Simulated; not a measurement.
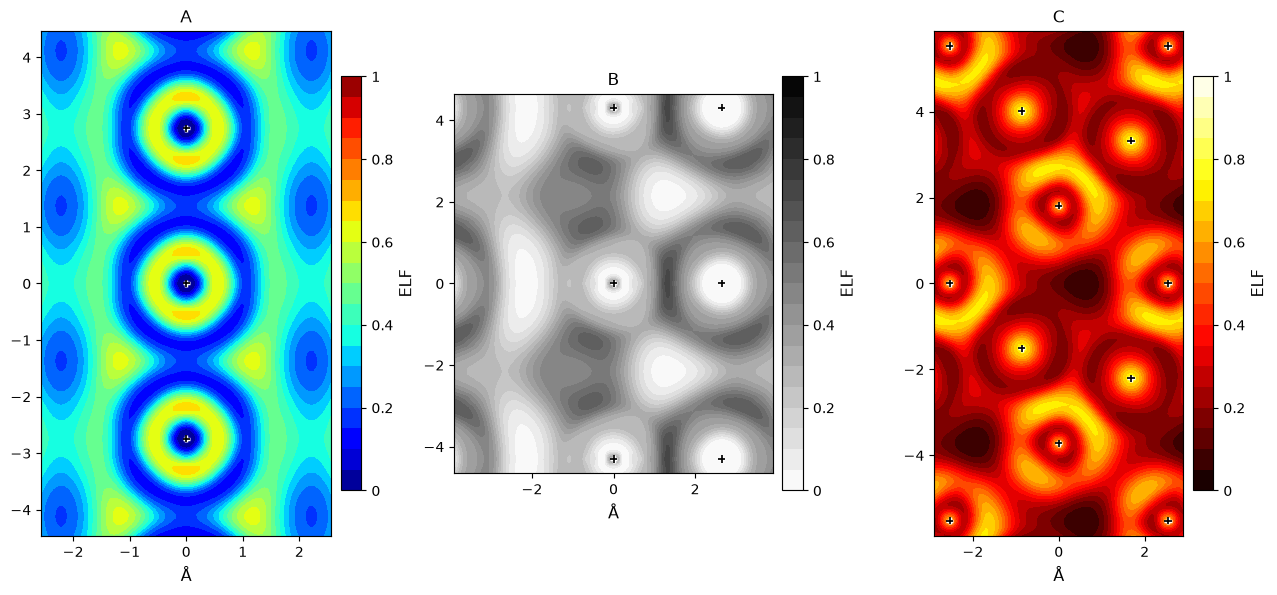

The ELF of 3 systems, each on a plane through atoms (crosses mark nuclei in the plane).

Level of theory: DFT PBEsol, scalar-relativistic, plane waves, PAW.

System 1: Ti, the (100) plane of the conventional cell. Space group P6/mmm; a structure from a database of computed crystals, not necessarily the ambient phase; changed on purpose from its base cell (equal strain along all axes, cell held, atoms relaxed: -2.0 %); computed pressure about 8 GPa in this cell; computed without spin polarisation.

```xyz
3
Lattice="4.4250 0.0000 0.0000 -2.2125 3.8321 0.0000 0.0000 0.0000 2.7428" Properties=species:S:1:pos:R:3 pbc="T T T"
Ti    0.0000    0.0000    0.0000
Ti    0.0000    2.5548    1.3714
Ti    2.2125    1.2774    1.3714
```

System 2: SiNi, the (010) plane of the conventional cell. Space group Pnma; changed on purpose from its base cell (strain +0.0175 x Voigt [0, 1, 0, 0, 0, 0], atoms carried along); computed pressure about −3 GPa in this cell; computed without spin polarisation.

System 3: GaSb, the (11̄0) plane of the conventional cell. Space group P6₃mc; a structure from a database of computed crystals, not necessarily the ambient phase.

```
CELL_PARAMETERS angstrom
4.30511 0.00000 0.00000
-2.15255 3.72833 0.00000
0.00000 0.00000 7.10086
ATOMIC_POSITIONS crystal
Ga 0.66667 0.33333 0.50050
Ga 0.33333 0.66667 0.00050
Sb 0.66667 0.33333 0.87440
Sb 0.33333 0.66667 0.37440
```

Which map belongs to which system?

Panel A is system 1, Ti: the plane holds Ti. Ti–Ti (2.74 Å): the ELF is about 0.20 at the midpoint; no localised pair shows between them. Panel B is system 3, GaSb: the plane holds Ga and Sb. Ga–Sb (2.66 Å): the ELF peaks at about 0.70 between the atoms. Panel C is system 2, SiNi: the plane holds Si and Ni. Si–Ni (2.26 Å): the ELF peaks at about 0.70 in the valence shell of Si, 0.8 Å from its nucleus, and is about 0.50 at the midpoint.

Wall-clock times: PBEsol single point (2 runs, 3 to 8 atoms), 17 to 39 s each on 1 to 2 threads of Intel Xeon Platinum 8259CL (Skylake/Cascade Lake); PBEsol cell relaxation (4 atoms), 38 s on 4 threads of Arm Neoverse V1. Launch command of the longest: `dft run input.yaml --threads 2 --pin off --max-ram 5120MiB --backend cpu --events-out ev --progress --plain --runs-dir out`. Each time covers all that its run computed. The hosts were shared, and the program was a development build.
